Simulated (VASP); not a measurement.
# Run report: HfS₂, geometry relaxation (part 1 of 3)

System: HfS₂ (3 atoms in the cell).
Method: Kohn-Sham DFT of a periodic cell, r2SCAN, VASP PAW PBE potentials, recommended, no spin polarisation (VASP 6.6.1).

The structure derives from a Materials Project entry.

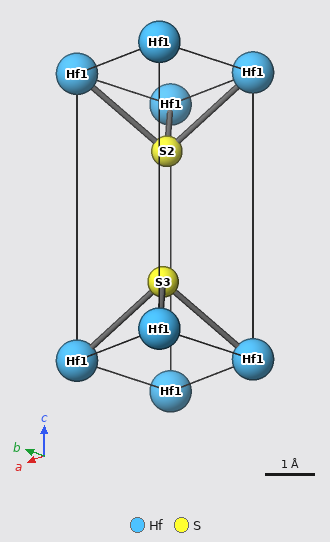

The starting structure (ball-and-stick view of the cell of the calculation, seen at an oblique angle; atoms are numbered from 1 in the order of the input). Near neighbours in the crystal (not all of them lie inside the picture): Hf has 6 S at 2.54 Å; S has 3 Hf at 2.54 Å.

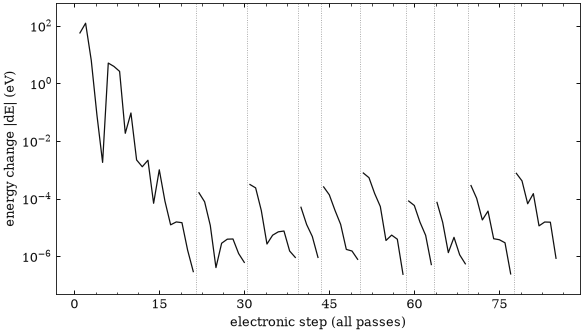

Convergence of the self-consistent field: energy change |dE| against the electronic step. Each stretch between dotted lines is the SCF of one geometry step of a relaxation. The 10 ionic steps take 4 to 21 electronic steps each. The density is held fixed in the first few steps, and dE rises again when its update begins.

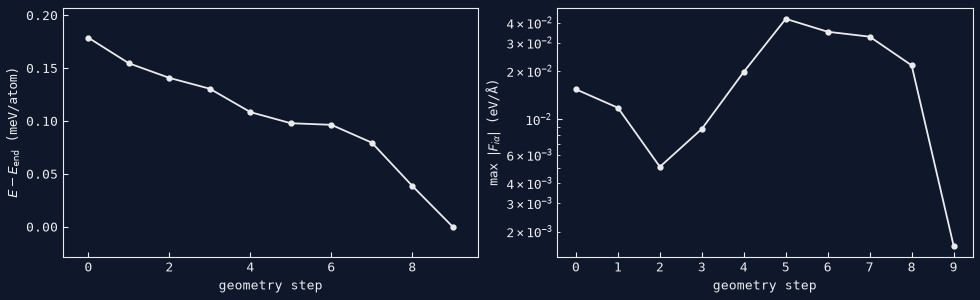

Progress of the relaxation, step by step (steps are counted from 0).

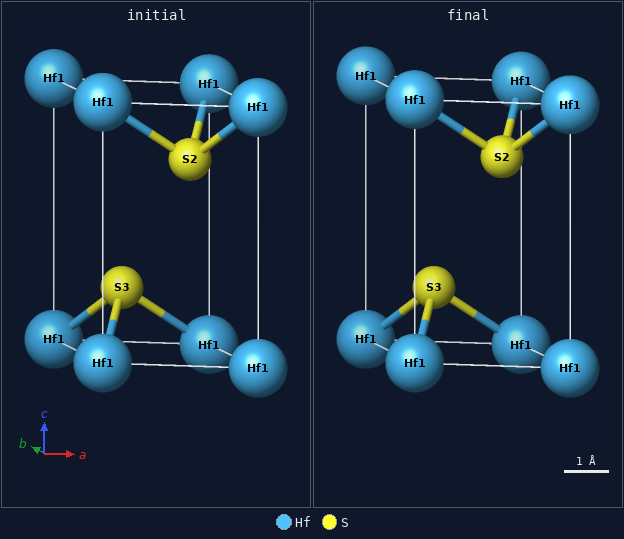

Before (left) and after (right) the relaxation, at one scale (ball-and-stick view of the cell of the calculation, seen slightly off an axis). After 9 geometry steps the energy has fallen by 0.2 meV per atom. Largest force component: 0.015 eV/Å at the start, 0.0016 eV/Å at the end. The largest moves relative to the cell, 0.014 Å, are those of S2 and S3. Hf stays in place. Cell: a = b 3.640 → 3.639 Å (0.0 %), c 6.056 → 6.117 Å (+1.0 %). Volume +1.0 %. The space group stays P-3m1 (No. 164). (Atoms are counted from 1 in the order of the input.)

The input and output of the run follow.

**INCAR**
```
  PREC = Accurate
  ENCUT = 600
  EDIFF = 1E-6
  ISMEAR = 0
  SIGMA = 0.03
  LREAL = False
  LASPH = True
  NELM = 80
  ALGO = Normal
  ISIF = 3
  LWAVE = False
  LCHARG = False
  METAGGA = R2SCAN
  LMIXTAU = True
  IBRION = 2
  NSW = 90
  EDIFFG = -0.01
  KPAR = 2
```

**KPOINTS**
```
regular mesh
0
Gamma
  9 9 5
```

**POSCAR**
```
HfS2
1.0
    3.6396641800      0.0000000000      0.0000000000
   -1.8198320900      3.1520416411      0.0000000000
    0.0000000000      0.0000000000      6.0555624700
Hf S
1 2
Direct
    0.0000000000      0.0000000000      0.0000000000
    0.6666666700      0.3333333300      0.7639520500
    0.3333333300      0.6666666700      0.2360479500
```

Launched with:
```bash
cat potpaw_PBE.64/Hf_pv/POTCAR potpaw_PBE.64/S/POTCAR > POTCAR
mpirun -np 2 vasp_std > vasp.out
```

**OSZICAR**
```
N       E                     dE             d eps       ncg     rms          rms(c)
DAV:   1     0.566362443795E+02    0.56636E+02   -0.12233E+04  1508   0.149E+03
DAV:   2    -0.667269828567E+02   -0.12336E+03   -0.12083E+03  1941   0.280E+02
DAV:   3    -0.730354609897E+02   -0.63085E+01   -0.62958E+01  2046   0.561E+01
DAV:   4    -0.731150795798E+02   -0.79619E-01   -0.79583E-01  1990   0.732E+00
DAV:   5    -0.731168861096E+02   -0.18065E-02   -0.18063E-02  2118   0.100E+00    0.537E+01
DAV:   6    -0.680265277637E+02    0.50904E+01   -0.55607E+00  1878   0.146E+01    0.386E+01
DAV:   7    -0.641297266046E+02    0.38968E+01   -0.27918E+00  2004   0.139E+01    0.645E+00
DAV:   8    -0.667478211588E+02   -0.26181E+01   -0.23128E+00  1633   0.115E+01    0.747E+00
DAV:   9    -0.667293048671E+02    0.18516E-01   -0.40523E-01  2101   0.540E+00    0.295E+00
DAV:  10    -0.666351575152E+02    0.94147E-01   -0.19813E-01  1829   0.393E+00    0.124E+00
DAV:  11    -0.666373533407E+02   -0.21958E-02   -0.47487E-03  2150   0.549E-01    0.753E-01
DAV:  12    -0.666360766733E+02    0.12767E-02   -0.15281E-03  1794   0.355E-01    0.603E-01
DAV:  13    -0.666382261493E+02   -0.21495E-02   -0.12236E-02  1822   0.936E-01    0.498E-01
DAV:  14    -0.666381573764E+02    0.68773E-04   -0.85277E-04  1964   0.214E-01    0.234E-01
DAV:  15    -0.666391573386E+02   -0.99996E-03   -0.78540E-04  1697   0.292E-01    0.723E-02
DAV:  16    -0.666392389343E+02   -0.81596E-04   -0.90443E-05  1871   0.112E-01    0.545E-02
DAV:  17    -0.666392511973E+02   -0.12263E-04   -0.62983E-06  2067   0.305E-02    0.371E-02
DAV:  18    -0.666392357275E+02    0.15470E-04   -0.68330E-06  1934   0.337E-02    0.352E-02
DAV:  19    -0.666392503007E+02   -0.14573E-04   -0.18380E-05  1724   0.536E-02    0.138E-02
DAV:  20    -0.666392519211E+02   -0.16204E-05   -0.85912E-07  1478   0.100E-02    0.682E-03
DAV:  21    -0.666392516301E+02    0.29103E-06   -0.83803E-08  1156   0.300E-03
   1 F= -.66639252E+02 E0= -.66639252E+02  d E =-.666393E+02
       N       E                     dE             d eps       ncg     rms          rms(c)
DAV:   1    -0.666394113282E+02   -0.15941E-03   -0.84535E-03  1521   0.624E-01    0.119E-01
DAV:   2    -0.666393339963E+02    0.77332E-04   -0.40025E-04  1969   0.147E-01    0.553E-02
DAV:   3    -0.666393223033E+02    0.11693E-04   -0.65490E-05  1773   0.549E-02    0.214E-02
DAV:   4    -0.666393219019E+02    0.40142E-06   -0.15962E-05  1640   0.342E-02    0.130E-02
DAV:   5    -0.666393247173E+02   -0.28154E-05   -0.67913E-06  1682   0.215E-02    0.584E-03
DAV:   6    -0.666393208210E+02    0.38962E-05   -0.29114E-06  1536   0.171E-02    0.505E-03
DAV:   7    -0.666393247775E+02   -0.39565E-05   -0.23964E-06  1365   0.150E-02    0.134E-03
DAV:   8    -0.666393235433E+02    0.12342E-05   -0.24123E-07   911   0.493E-03    0.124E-03
DAV:   9    -0.666393241520E+02   -0.60867E-06   -0.29830E-08   904   0.167E-03
   2 F= -.66639324E+02 E0= -.66639324E+02  d E =-.725219E-04
       N       E                     dE             d eps       ncg     rms          rms(c)
DAV:   1    -0.666396319946E+02   -0.30845E-03   -0.26104E-02  1514   0.110E+00    0.207E-01
DAV:   2    -0.666393962424E+02    0.23575E-03   -0.12327E-03  1941   0.259E-01    0.986E-02
DAV:   3    -0.666393576563E+02    0.38586E-04   -0.20550E-04  1731   0.980E-02    0.383E-02
DAV:   4    -0.666393603017E+02   -0.26454E-05   -0.50634E-05  1549   0.617E-02    0.228E-02
DAV:   5    -0.666393656581E+02   -0.53564E-05   -0.21944E-05  1619   0.391E-02    0.104E-02
DAV:   6    -0.666393586467E+02    0.70113E-05   -0.92977E-06  1619   0.306E-02    0.918E-03
DAV:   7    -0.666393661251E+02   -0.74784E-05   -0.73928E-06  1570   0.266E-02    0.276E-03
DAV:   8    -0.666393646132E+02    0.15119E-05   -0.71555E-07   918   0.940E-03    0.241E-03
DAV:   9    -0.666393655174E+02   -0.90425E-06   -0.90524E-08   820   0.292E-03
   3 F= -.66639366E+02 E0= -.66639366E+02  d E =-.113887E-03
       N       E                     dE             d eps       ncg     rms          rms(c)
DAV:   1    -0.666394146217E+02   -0.50009E-04   -0.14410E-03  1507   0.259E-01    0.496E-02
DAV:   2    -0.666394020571E+02    0.12565E-04   -0.60329E-05  1570   0.633E-02    0.223E-02
DAV:   3    -0.666393972244E+02    0.48328E-05   -0.93613E-06  1964   0.208E-02    0.119E-02
DAV:   4    -0.666393963186E+02    0.90580E-06   -0.35290E-06  1849   0.134E-02
   4 F= -.66639396E+02 E0= -.66639396E+02  d E =-.308011E-04
       N       E                     dE             d eps       ncg     rms          rms(c)
DAV:   1    -0.666396522584E+02   -0.25503E-03   -0.12912E-02  1500   0.775E-01    0.152E-01
DAV:   2    -0.666395169131E+02    0.13535E-03   -0.53932E-04  1563   0.189E-01    0.642E-02
DAV:   3    -0.666394777315E+02    0.39182E-04   -0.86486E-05  1907   0.630E-02    0.349E-02
DAV:   4    -0.666394650024E+02    0.12729E-04   -0.32262E-05  1906   0.405E-02    0.189E-02
DAV:   5    -0.666394632841E+02    0.17183E-05   -0.44938E-06  1969   0.192E-02    0.165E-02
DAV:   6    -0.666394617716E+02    0.15125E-05   -0.52015E-06  1535   0.249E-02    0.212E-03
DAV:   7    -0.666394625488E+02   -0.77724E-06   -0.32178E-06  1460   0.189E-02
   5 F= -.66639463E+02 E0= -.66639463E+02  d E =-.970314E-04
       N       E                     dE             d eps       ncg     rms          rms(c)
DAV:   1    -0.666402351536E+02   -0.77338E-03   -0.51795E-02  1500   0.155E+00    0.299E-01
DAV:   2    -0.666397022625E+02    0.53289E-03   -0.21708E-03  1549   0.380E-01    0.134E-01
DAV:   3    -0.666395519769E+02    0.15029E-03   -0.33120E-04  1899   0.123E-01    0.724E-02
DAV:   4    -0.666394988613E+02    0.53116E-04   -0.12843E-04  1885   0.796E-02    0.345E-02
DAV:   5    -0.666394953504E+02    0.35109E-05   -0.16899E-05  2005   0.364E-02    0.313E-02
DAV:   6    -0.666394899551E+02    0.53953E-05   -0.17085E-05  1535   0.448E-02    0.414E-03
DAV:   7    -0.666394938420E+02   -0.38869E-05   -0.11315E-05  1542   0.352E-02    0.305E-03
DAV:   8    -0.666394940771E+02   -0.23508E-06   -0.50202E-07   918   0.777E-03
   6 F= -.66639494E+02 E0= -.66639494E+02  d E =-.128560E-03
       N       E                     dE             d eps       ncg     rms          rms(c)
DAV:   1    -0.666395761570E+02   -0.82315E-04   -0.52876E-03  1500   0.496E-01    0.965E-02
DAV:   2    -0.666395185291E+02    0.57628E-04   -0.22360E-04  1549   0.122E-01    0.419E-02
DAV:   3    -0.666395033819E+02    0.15147E-04   -0.34092E-05  1899   0.393E-02    0.226E-02
DAV:   4    -0.666394981006E+02    0.52812E-05   -0.13027E-05  1864   0.254E-02    0.115E-02
DAV:   5    -0.666394986118E+02   -0.51122E-06   -0.14877E-06  1191   0.117E-02
   7 F= -.66639499E+02 E0= -.66639499E+02  d E =-.133094E-03
       N       E                     dE             d eps       ncg     rms          rms(c)
DAV:   1    -0.666395718583E+02   -0.73758E-04   -0.37882E-03  1500   0.379E-01    0.537E-02
DAV:   2    -0.666395567660E+02    0.15092E-04   -0.16268E-04  1514   0.999E-02    0.427E-02
DAV:   3    -0.666395554384E+02    0.13276E-05   -0.10486E-05  1899   0.285E-02    0.252E-02
DAV:   4    -0.666395509228E+02    0.45155E-05   -0.88028E-06  1857   0.203E-02    0.640E-03
DAV:   5    -0.666395498061E+02    0.11167E-05   -0.20317E-06  1302   0.144E-02    0.476E-03
DAV:   6    -0.666395492631E+02    0.54295E-06   -0.21799E-06  1356   0.157E-02
   8 F= -.66639549E+02 E0= -.66639549E+02  d E =-.506513E-04
       N       E                     dE             d eps       ncg     rms          rms(c)
DAV:   1    -0.666398334959E+02   -0.28369E-03   -0.33918E-02  1500   0.113E+00    0.167E-01
DAV:   2    -0.666397314234E+02    0.10207E-03   -0.14665E-03  1507   0.296E-01    0.124E-01
DAV:   3    -0.666397133074E+02    0.18116E-04   -0.84080E-05  1941   0.768E-02    0.726E-02
DAV:   4    -0.666396766052E+02    0.36702E-04   -0.76185E-05  1850   0.578E-02    0.200E-02
DAV:   5    -0.666396725689E+02    0.40363E-05   -0.11739E-05  2027   0.301E-02    0.173E-02
DAV:   6    -0.666396688384E+02    0.37305E-05   -0.83338E-06  1605   0.317E-02    0.626E-03
DAV:   7    -0.666396717578E+02   -0.29194E-05   -0.53842E-06  1549   0.242E-02    0.292E-03
DAV:   8    -0.666396719996E+02   -0.24178E-06   -0.11319E-07   820   0.358E-03
   9 F= -.66639672E+02 E0= -.66639672E+02  d E =-.173388E-03
       N       E                     dE             d eps       ncg     rms          rms(c)
DAV:   1    -0.666404256027E+02   -0.75384E-03   -0.13580E-01  1500   0.227E+00    0.332E-01
DAV:   2    -0.666400135634E+02    0.41204E-03   -0.58437E-03  1507   0.592E-01    0.252E-01
DAV:   3    -0.666399473406E+02    0.66223E-04   -0.33319E-04  1934   0.153E-01    0.148E-01
DAV:   4    -0.666397986537E+02    0.14869E-03   -0.30951E-04  1843   0.116E-01    0.397E-02
DAV:   5    -0.666397873550E+02    0.11299E-04   -0.49683E-05  2006   0.622E-02    0.341E-02
DAV:   6    -0.666397719918E+02    0.15363E-04   -0.34594E-05  1612   0.645E-02    0.132E-02
DAV:   7    -0.666397871428E+02   -0.15151E-04   -0.22733E-05  1542   0.497E-02    0.631E-03
DAV:   8    -0.666397879874E+02   -0.84464E-06   -0.49830E-07  1044   0.766E-03
  10 F= -.66639788E+02 E0= -.66639788E+02  d E =-.289376E-03
```

**Parts of OUTCAR**
```
PREC = Accurate
   ENCUT = 600
   EDIFF = 1E-6
   ISMEAR = 0
   LREAL = False
   LASPH = True
   NELM = 80
   ISIF = 3
   METAGGA = R2SCAN
   IBRION = 2
   NSW = 90
   EDIFFG = -0.01

 ion  position               nearest neighbor table
   1  0.000  0.000  0.000-   2 2.54   3 2.54   3 2.54   2 2.54   2 2.54   3 2.54
   2  0.667  0.333  0.764-   1 2.54   1 2.54   1 2.54
   3  0.333  0.667  0.236-   1 2.54   1 2.54   1 2.54

  LATTYP: Found a hexagonal cell.
 ALAT       =     3.6396641800
 C/A-ratio  =     1.6637695596

  Lattice vectors:

 A1 = (   3.6396641800,   0.0000000000,   0.0000000000)
 A2 = (  -1.8198320900,   3.1520416411,   0.0000000000)
 A3 = (   0.0000000000,   0.0000000000,   6.0555624700)

Analysis of symmetry for initial positions (statically):
=====================================================================
 Subroutine PRICEL returns:
 Original cell was already a primitive cell.

 Routine SETGRP: Setting up the symmetry group for a
 hexagonal supercell.

 Subroutine GETGRP returns: Found 12 space group operations
 (whereof 12 operations were pure point group operations)
 out of a pool of 24 trial point group operations.

The static configuration has the point symmetry D_3d.

Analysis of symmetry for dynamics (positions and initial velocities):
=====================================================================
 Subroutine PRICEL returns:
 Original cell was already a primitive cell.

 Routine SETGRP: Setting up the symmetry group for a
 hexagonal supercell.

 Subroutine GETGRP returns: Found 12 space group operations
 (whereof 12 operations were pure point group operations)
 out of a pool of 24 trial point group operations.

The dynamic configuration has the point symmetry D_3d.

 Subroutine INISYM returns: Found 12 space group operations
 (whereof 12 operations are pure point group operations),
 and found     1 'primitive' translations

----------------------------------------------------------------------------------------

                                     Primitive cell

  volume of cell :      69.4717

  direct lattice vectors                    reciprocal lattice vectors
     3.639664180  0.000000000  0.000000000     0.274750623  0.158627346  0.000000000
    -1.819832090  3.152041641  0.000000000     0.000000000  0.317254692  0.000000000
     0.000000000  0.000000000  6.055562470     0.000000000  0.000000000  0.165137426

  length of vectors
     3.639664180  3.639664180  6.055562470     0.317254692  0.317254692  0.165137426
```

Run time: the r2SCAN cell relaxation behind this (3 atoms in its input) took 12 min on 2 MPI ranks of Intel Xeon Platinum 8259CL (Skylake/Cascade Lake). The host was shared with other jobs, which can slow a run.
